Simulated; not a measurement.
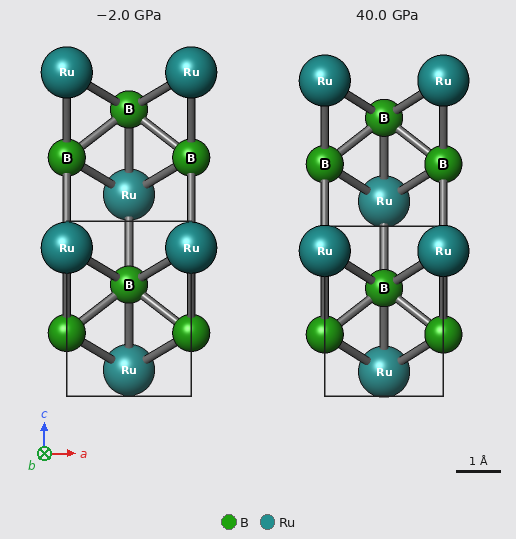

Crystalline B$_{2}$Ru (set up in Pmmn), relaxed (cell and atoms) at several target pressures. The picture shows the first and the last member. The picture is a ball-and-stick view of the cell of the calculation, repeated 1 × 1 × 2 with one cell outlined, seen along the b axis.

Computed with an electronic-structure code: DFT PBEsol, scalar-relativistic, plane waves, PAW. Set-up: plane-wave cutoff 420 eV; k-point mesh 12 × 8 × 10; occupations gaussian; smearing width 0.1 eV; no spin polarisation; cell and atoms relaxed; force threshold 0.008 eV/Å.

```tsv
pressure (GPa)	volume (Å³/atom)	a (Å)	b (Å)	c (Å)
−2.0	8.902	2.860	4.633	4.030
0.0	8.841	2.852	4.623	4.023
2.0	8.783	2.844	4.613	4.016
5.0	8.700	2.833	4.599	4.006
10.0	8.569	2.815	4.577	3.991
20.0	?	?	?	?
40.0	7.945	2.726	4.467	3.915
```

Q: Fill in the missing row.

A: Murnaghan's form V = V₀(1 + B′P/B₀)^(−1/B′), with V₀ = 8.841 Å³ from the row at zero pressure, fits the other rows with B₀ = 300 GPa and B′ = 3.98 (largest miss 0.001 Å³). At 20.0 GPa it gives 8.841 × (1 + 3.98 × 20.0/300)^(−1/3.98) = 8.333 Å³ per atom. The calculation gives 8.335 Å³/atom (a = 2.782 Å, b = 4.536 Å, c = 3.964 Å). The estimate is 0.002 Å³/atom too low. From the first member to the last: Ru–Ru 2.860 → 2.726 Å, Ru–Ru 2.984 → 2.853 Å, B–Ru 2.263 → 2.176 Å.

The whole series:

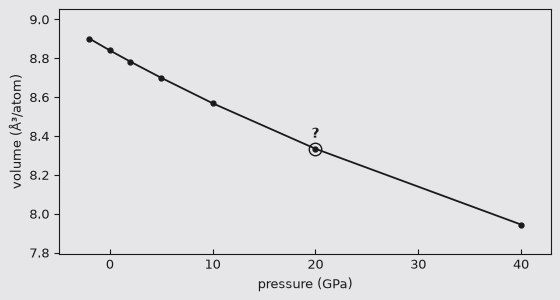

Whether another phase lies lower wasn't checked.

Timing: 7 of the runs behind this (inputs of 6 atoms) needed 73 s to 2.4 min of wall time each (median 98 s), on one thread of Arm Neoverse V1 or Intel Xeon Platinum 8259CL (Skylake/Cascade Lake). For example: PBEsol cell relaxation, 2.4 min. Launch command: `dft run input.yaml --threads 1 --pin off --max-ram 2560MiB --backend cpu --events-out ev --progress --plain --runs-dir out`. The hosts were shared, and the program was a development build.
